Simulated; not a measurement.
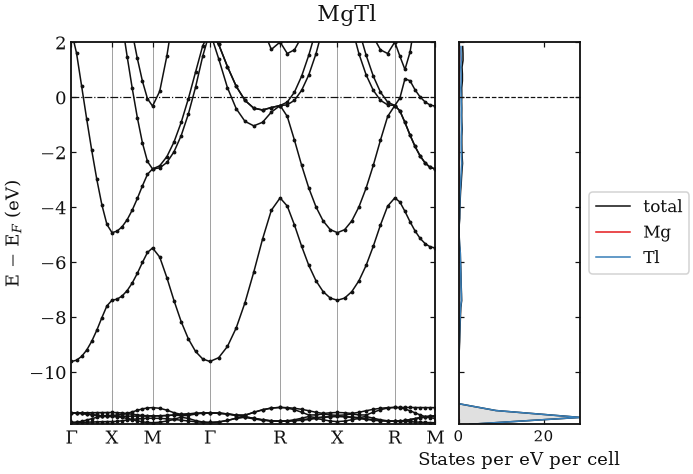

What does this figure show?

Band structure and density of states of MgTl, space group Pm-3m (No. 221), 2 atoms in the cell, a database entry, rescaled. Method: DFT with PBE, PAW plane waves, no spin polarisation, 9×9×9 k mesh, 420 eV cutoff. Energies are counted from the Fermi level. The path runs straight from each named point to the next. The partial curves are projected on Löwdin-orthogonalised atomic shells.

A metal: 3 bands cross the Fermi level along this path. Bands cross the Fermi level on every line of the path. The density of states at the Fermi level is about 0.75 per eV and cell (mean within 0.25 eV), or 0.37 per atom. By projected weight, the states within 0.3 eV of the Fermi level are Tl (90 %).

Spin-orbit coupling is left out, which matters for Tl.

The run behind this (2 atoms in its input) took 13 s (wall time) on one thread (processor not recorded). The program was a development build.
